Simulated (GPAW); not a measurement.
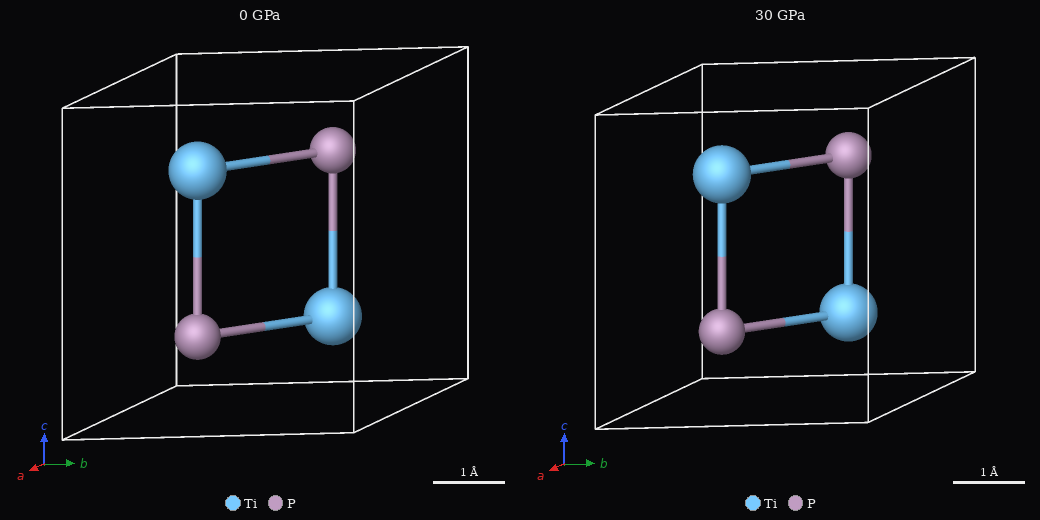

TiP, space group P6₃/mmc (No. 194), relaxed (cell and atoms) under a series of hydrostatic pressures; the conventional cell is drawn at the lowest and the highest, to one scale (sticks follow a distance rule). The start was a structure listed in the Materials Project. It needn't be the stable form of this composition.

Alike in all runs: GPAW 26.7.0; functional PBEsol; potentials PAW data sets generated in the run's folder for this functional; cutoff 600 eV; k mesh 5 × 5 × 4 on the run's cell of 4 atoms; occupations fermi-dirac, width 0.05 eV; no spin polarisation; no spin-orbit coupling.

| pressure (GPa) | volume (Å³/atom) | a (Å) | c (Å) |
| --- | --- | --- | --- |
| -0.1 | 18.323 | 4.187 | 4.827 |
| 1.9 | 18.014 | 4.162 | 4.803 |
| 4.9 | 17.585 | 4.126 | 4.770 |
| 10.0 | ? | ? | ? |
| 20.0 | 15.976 | 3.988 | 4.639 |
| 29.9 | 15.208 | 3.920 | 4.572 |

**Fit a third-order Birch-Murnaghan equation to the rows given and use it to fill in the volume that is left out.**

The fit gives V0 = 18.31 Å³/atom, B0 = 113 GPa and B0′ = 3.9, which puts the volume at 10.0 GPa at 16.96 Å³/atom. The run gave volume 16.958 Å³/atom; a 4.073 Å; c 4.721 Å.

**Which axis yields most up to 30 GPa?**

The a axis: a −6.4 %, c −5.3 %, against −17.0 % in volume.

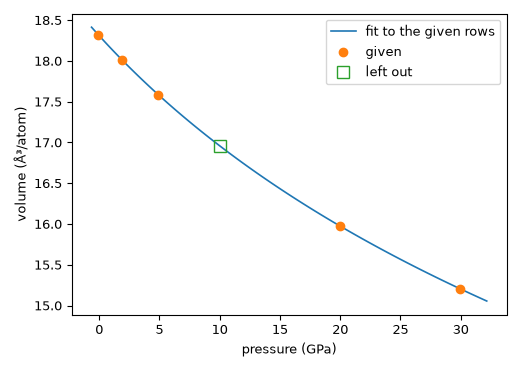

Volume against pressure, with the fit. The structure was kept in its own symmetry, so a change to another phase within this range wouldn't be seen.

Caveat: later steps reuse the first step's grids.

Run times: 6 timed runs behind this (PBEsol cell relaxation; inputs of 4 atoms) needed 5 to 5.8 min of wall time each (median 5.1 min), on one thread of Intel Xeon at 2.5 GHz (Skylake/Cascade Lake). The hosts were shared with other jobs, which can slow a run.
